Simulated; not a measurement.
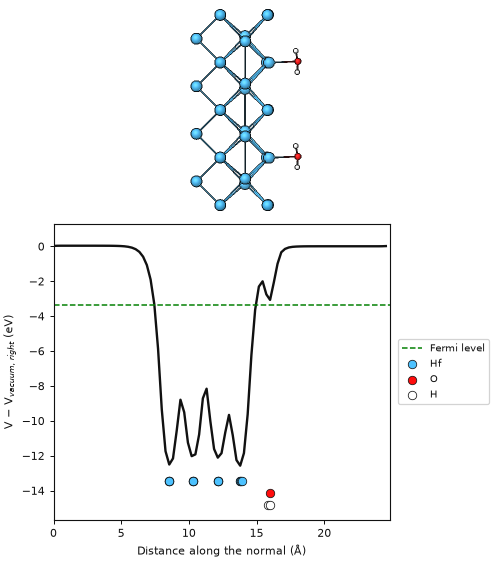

Plane-averaged electrostatic potential energy of an electron across the slab; circles at the bottom mark the heights of the atoms. The structure is drawn too.

The material is a (100) slab cut from Hf (Im-3m), of composition Hf16H2O (not the bulk's), ended by Hf planes, 19 atoms in the cell, the whole at its places in the relaxed adsorbed structure.

Level of theory: DFT PBE+D3(BJ), scalar-relativistic, plane waves, PAW, no spin polarisation, 3×3×1 k mesh, Gaussian smearing of 0.1 eV.

What is the work function?

Answer. The work function is 3.38 eV on the top face and 3.42 eV on the bottom face. The two vacuum levels nearly agree, so the slab has next to no dipole along its normal.

How thick are slab and vacuum?

Answer. The outermost atoms are 7.5 Å apart, which leaves 17.4 Å of vacuum in a cell 24.8 Å high.

The atoms aren't at rest in this cell (largest force 0.4 eV/Å), so the relaxed material can differ. Spin-orbit coupling is left out, which matters for Hf.

The PBE+D3(BJ) single point behind this (19 atoms in its input) needed 16 s on 4 threads of AMD EPYC 9R45 (Zen 5), with a peak memory of 5.3 GiB. Command: `dft run input.yaml --threads 4 --pin off --max-ram 12288MiB --backend cpu --events-out ev --progress --plain --runs-dir out`. The host was shared, and the program was a development build.
